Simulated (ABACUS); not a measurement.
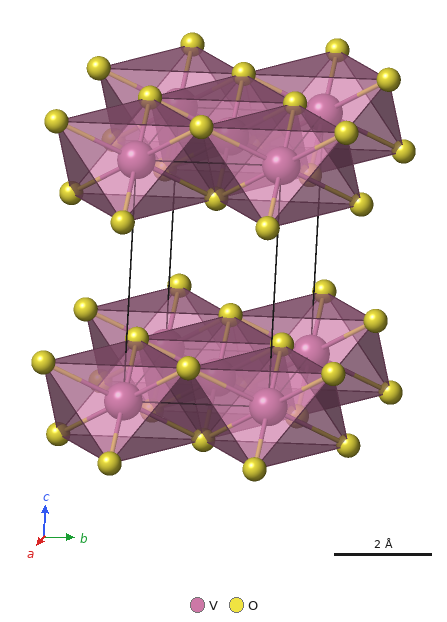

Figure 1. The input geometry (polyhedral view of the cell 2 times as large as that of the calculation, set on its symmetry axes, seen slightly off an axis; polyhedra are completed across the faces of the cell).

# Relaxation of cell and atoms, with input and output: VO2

VO2 (C2/m, 3 atoms in the cell), set up with Kohn-Sham DFT of a periodic cell, rPW86PBE, SSSP 1.3 efficiency PBE (ABACUS 3.10.1).

The structure derives from a Materials Project entry.

### Input file
```
INPUT_PARAMETERS
suffix              VO2
calculation         cell-relax
basis_type          pw
pseudo_dir          ./
symmetry            1
dft_functional      GGA_X_RPW86+GGA_C_PBE
ecutwfc             55
pseudo_rcut         10
nspin               2
nbands              18
ks_solver           dav
smearing_method     fd
smearing_sigma      0.00367493
scf_thr             1e-08
scf_nmax            100
mixing_type         broyden
mixing_beta         0.4
cal_force           1
cal_stress          1
ecutrho             440
relax_nmax          60
force_thr_ev        0.005
relax_method        cg
out_stru            1
stress_thr          1
kpar                4
```

### File STRU
```
ATOMIC_SPECIES
V 50.9415 v_pbe_v1.4.uspp.F.UPF
O 15.9990 O.pbe-n-kjpaw_psl.0.1.UPF

LATTICE_CONSTANT
1.8897261246

LATTICE_VECTORS
2.5120750000 -1.5335970000 0.0000000000
2.5120750000 1.5335970000 0.0000000000
-1.5529080000 0.0000000000 4.8032290000

ATOMIC_POSITIONS
Direct

V
0.0
1
0.0000000000 0.0000000000 0.0000000000 1 1 1 mag 2

O
0.0
2
0.2616710000 0.2616710000 0.7989200000 1 1 1 mag 0
0.7383290000 0.7383290000 0.2010800000 1 1 1 mag 0
```

### File KPT
```
K_POINTS
0
Gamma
8 8 5 0 0 0
```

Command:
```bash
OMP_NUM_THREADS=1 mpirun -np 4 abacus > log
```

### Log
```
ABACUS v3.10.1

               Atomic-orbital Based Ab-initio Computation at UStc

 ------------------------------------------------------------------------------------

 READING GENERAL INFORMATION
                           global_out_dir = OUT.VO2/
                           global_in_card = INPUT
                               pseudo_dir = ./
                              orbital_dir =
                                    DSIZE = 4
                                    GSIZE = 1

 READING UNITCELL INFORMATION
                                    ntype = 2
                  lattice constant (Bohr) = 1.88973
              lattice constant (Angstrom) = 1

 READING ATOM TYPE 1
                               atom label = V
                      L=0, number of zeta = 1
                      L=1, number of zeta = 1
                      L=2, number of zeta = 1
             number of atom for this type = 1
               magnetization of element 1 = 2

 READING ATOM TYPE 2
                               atom label = O
                      L=0, number of zeta = 1
                      L=1, number of zeta = 1
                      L=2, number of zeta = 1
             number of atom for this type = 2
               magnetization of element 2 = 0

                        TOTAL ATOM NUMBER = 3
DIRECT COORDINATES
    atom                   x                   y                   z     mag                  vx                  vy                  vz
taud_V1            0.0000000000        0.0000000000        0.0000000000  2.0000        0.0000000000        0.0000000000        0.0000000000
taud_O1            0.2616710000        0.2616710000        0.7989200000  0.0000        0.0000000000        0.0000000000        0.0000000000
taud_O2            0.7383290000        0.7383290000        0.2010800000  0.0000        0.0000000000        0.0000000000        0.0000000000

                          Volume (Bohr^3) = 249.749
                             Volume (A^3) = 37.0089

 Lattice vectors: (Cartesian coordinate: in unit of a_0)
             +2.51207             -1.5336                  +0
             +2.51207             +1.5336                  +0
             -1.55291                  +0            +4.80323
 Reciprocal vectors: (Cartesian coordinate: in unit of 2 pi/a_0)
            +0.199039           -0.326031          +0.0643502
            +0.199039           +0.326031          +0.0643502
                   -0                  -0           +0.208193
 The esolver type has been set to : ksdft_pw

                PAO radial cut off (Bohr) = 10

 Read in pseudopotential file is v_pbe_v1.4.uspp.F.UPF
                     pseudopotential type = US
          exchange-correlation functional = PBE
                 nonlocal core correction = 1
                        valence electrons = 13
                                     lmax = 2
                           number of zeta = 4
                     number of projectors = 6
                           L of projector = 0
                           L of projector = 0
                           L of projector = 1
                           L of projector = 1
                           L of projector = 2
                           L of projector = 2
 XC functional updated to : GGA_X_RPW86+GGA_C_PBE
          exchange-correlation functional = GGA_X_RPW86+GGA_C_PBE
 !!!!!!!!!!!!!!!!!!!!!!!!!!!!!!!!!!!!!!!!!!!!!!!!!!!!!!!!!
                         NOTICE
 !!!!!!!!!!!!!!!!!!!!!!!!!!!!!!!!!!!!!!!!!!!!!!!!!!!!!!!!!

 PAW POTENTIAL IS NOT SUPPORTED
 CHECK IN FILE : OUT.VO2/warning.log

 !!!!!!!!!!!!!!!!!!!!!!!!!!!!!!!!!!!!!!!!!!!!!!!!!!!!!!!!!
                         NOTICE
 !!!!!!!!!!!!!!!!!!!!!!!!!!!!!!!!!!!!!!!!!!!!!!!!!!!!!!!!!
 Check in file : OUT.VO2/warning.log
```

### Standard output
```
ABACUS v3.10.1

               Atomic-orbital Based Ab-initio Computation at UStc

 dft_functional readin is: GGA_X_RPW86+GGA_C_PBE
 dft_functional in pseudopot file is: PBE
 Please make sure this is what you need

 !!!!!!!!!!!!!!!!!!!!!!!!!!!!!!!!!!!!!!!!!!!!!!!!!!!!!!!!!
                         NOTICE
 !!!!!!!!!!!!!!!!!!!!!!!!!!!!!!!!!!!!!!!!!!!!!!!!!!!!!!!!!

 PAW POTENTIAL IS NOT SUPPORTED
 CHECK IN FILE : OUT.VO2/warning.log

 !!!!!!!!!!!!!!!!!!!!!!!!!!!!!!!!!!!!!!!!!!!!!!!!!!!!!!!!!
                         NOTICE
 !!!!!!!!!!!!!!!!!!!!!!!!!!!!!!!!!!!!!!!!!!!!!!!!!!!!!!!!!
```

### File warning.log
```
dft_functional readin is: GGA_X_RPW86+GGA_C_PBE
 dft_functional in pseudopot file is: PBE
 Please make sure this is what you need
 Pseudopot_upf::read_pseudo_upf201_header  warning : PAW POTENTIAL IS NOT SUPPORTED
```

### Outcome

```tsv
quantity	value
outcome	refused by the program
space group (tolerance 0.01 Å)	C2/m (12)
electrons treated	25
hardware	4 threads of AMD EPYC (Zen 5), 16 GiB of memory available, shared host
```

The program refused the input: “PAW POTENTIAL IS NOT SUPPORTED”

Cost: the rPW86PBE cell relaxation behind this (3 atoms in its input) lasted 0.2 s of wall time on 4 MPI ranks of AMD EPYC 9R45 (Zen 5). The machine was shared with other jobs.
